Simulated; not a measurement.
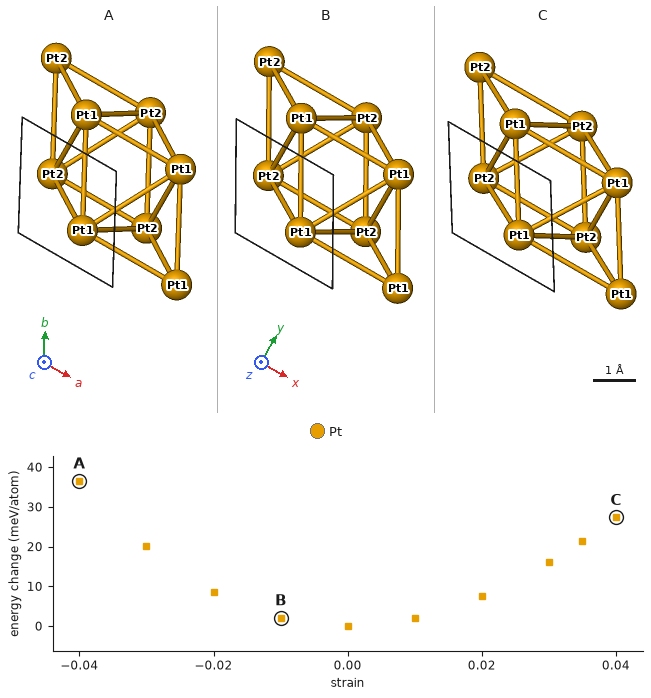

Solid Pt (P6_3/mmc): the cell is strained along x and oppositely along y, with the atoms kept at their fractional coordinates. x, y and z are the Cartesian axes of the input. The lettered frames are marked on the plot. The picture is a ball-and-stick view of the cell of the calculation, repeated 2 × 2 × 1 with one cell outlined, seen along the c axis.

Method: DFT r2SCAN, scalar-relativistic, plane waves, PAW. (plane-wave cutoff 500 eV; k-point mesh 18 × 18 × 10; occupations gaussian; smearing width 0.15 eV; no spin polarisation). Energies (free energies at the smearing named) are counted from the cell as listed in its source, which wasn't relaxed.

Q: Read off the main features of the energy profile.

A: Of the computed points the lowest is at the strain 0.00, 0.0 meV/atom. The unrelaxed reference is under a pressure of −6.4 GPa. The distortion takes the space group from P6_3/mmc to Cmcm. At the strain −0.04 the cell of the drawing goes a 2.761 → 2.650 Å, b 2.761 → 2.818 Å, γ 120.0° → 118.1°.

The computed points:

```tsv
strain	energy change (meV/atom)
−0.040	36.5
−0.030	20.1
−0.020	8.7
−0.010	2.1
0.000	0.0
0.010	2.0
0.020	7.5
0.030	16.2
0.035	21.5
0.040	27.3
```

Cost: 10 of the runs behind this (r2SCAN single point; inputs of 2 atoms) needed 29 s to 1.7 min of wall time each (median 74 s), on one thread of Intel Xeon at 2.5 GHz (Skylake/Cascade Lake). Launch command: `dft run input.yaml --threads 1 --pin off --max-ram 2560MiB --backend cpu --events-out ev --progress --plain --runs-dir out`. The hosts were shared, and the program was a development build.
